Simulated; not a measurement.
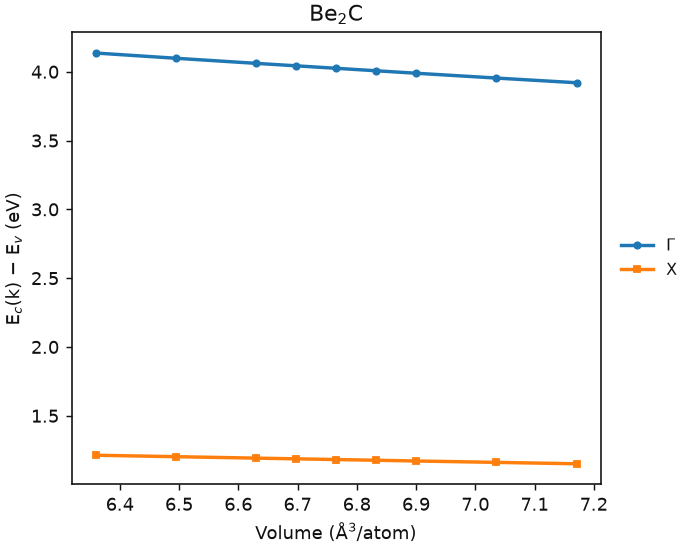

Lowest conduction level at Γ, counted from the valence-band top at Γ, and the lowest one over the whole k mesh, at X.

System: antifluorite-type Be$_{2}$C, space group Fm-3m (No. 225), 3 atoms in the primitive cell. The cell is scaled uniformly. Computed with an electronic-structure code: LDA, all-electron LAPW, no spin polarisation, no spin-orbit coupling, 14×14×14 k mesh, Fermi-Dirac smearing of 0.08 eV.

> How does each level move from 6.36 Å³/atom to 7.17 Å³/atom?

Γ falls by 0.22 eV and X falls by 0.06 eV.

> What are the deformation potentials dE/d ln V?

Straight lines against ln V have slopes of −1.8 eV at Γ and −0.5 eV at X.

The values:
| volume | Γ (eV) | X (eV) | pressure (GPa) |
| --- | --- | --- | --- |
| 6.36 Å³/atom | 4.14 | 1.21 | 4.1 |
| 6.49 Å³/atom | 4.10 | 1.20 | −0.6 |
| 6.63 Å³/atom | 4.06 | 1.19 | −4.9 |
| 6.70 Å³/atom | 4.04 | 1.19 | −6.9 |
| 6.77 Å³/atom | 4.03 | 1.18 | −8.8 |
| 6.83 Å³/atom | 4.01 | 1.18 | −10.6 |
| 6.90 Å³/atom | 3.99 | 1.17 | −12.3 |
| 7.04 Å³/atom | 3.95 | 1.16 | −15.6 |
| 7.17 Å³/atom | 3.92 | 1.15 | −18.5 |

LDA, GGA and most meta-GGA functionals understate gaps. The lowest empty level at Γ is threefold here, not the s-like one.

Time and hardware: 9 timed runs behind this (inputs of 3 atoms) needed 6.6 to 8.8 s of wall time each (median 6.9 s), on one thread of various Arm Neoverse and Intel Xeon processors. Launch command: `dft run input.yaml --threads 1 --pin off --max-ram 4096MiB --backend cpu --events-out ev --progress --plain --runs-dir out`. The hosts were shared, and the program was a development build.
